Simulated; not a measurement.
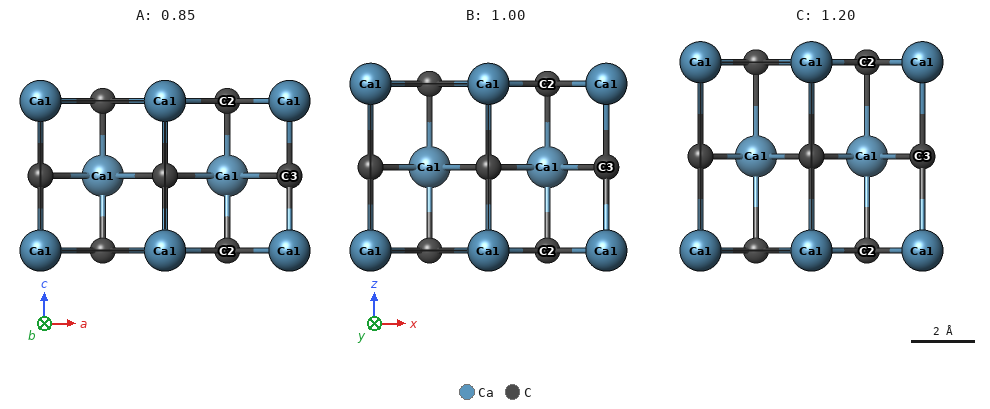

A scan of solid CaC2 (Immm): the ratio of the cell's length along z to its lengths across, counted as 1 for the reference, is changed at fixed volume (a c/a path), with the atoms kept at their fractional coordinates. x, y and z are the Cartesian axes of the input. A ball-and-stick model of the conventional cell (2 times the calculation's cell), repeated 2 × 1 × 1 with one cell outlined, seen along the b axis. Lengths and directions refer to the drawn axes.

All numbers below come from an electronic-structure code, DFT r2SCAN, scalar-relativistic, plane waves, PAW. (plane-wave cutoff 500 eV; k-point mesh 8 × 8 × 8; occupations gaussian; smearing width 0.05 eV; no spin polarisation). Energies (free energies at the smearing named) are counted from the cell as listed in its source, which wasn't relaxed.

Rank the frames from lowest to highest energy.

Answer. Lowest first: B (the relative ratio 1.00, 0.0 meV/atom), C (the relative ratio 1.20, 164.8 meV/atom), A (the relative ratio 0.85, 178.5 meV/atom). Over the whole scan: the lowest computed point lies at the relative ratio 1.00 (0.0 meV/atom). At the ends of the scan the energy is 178.5 meV/atom (0.85) and 164.8 meV/atom (1.20). The unrelaxed reference is under a pressure of −1.6 GPa. The distortion keeps the space group Immm. At the relative ratio 1.20 the cell of the drawing goes a 3.790 → 3.566 Å, b 4.887 → 4.598 Å, c 5.360 → 6.053 Å.

Timing: 5 of the runs behind this (r2SCAN single point; inputs of 3 atoms) took 7.3 to 7.9 s of wall time each (median 7.8 s), on one thread (processor not recorded). The program was a development build.
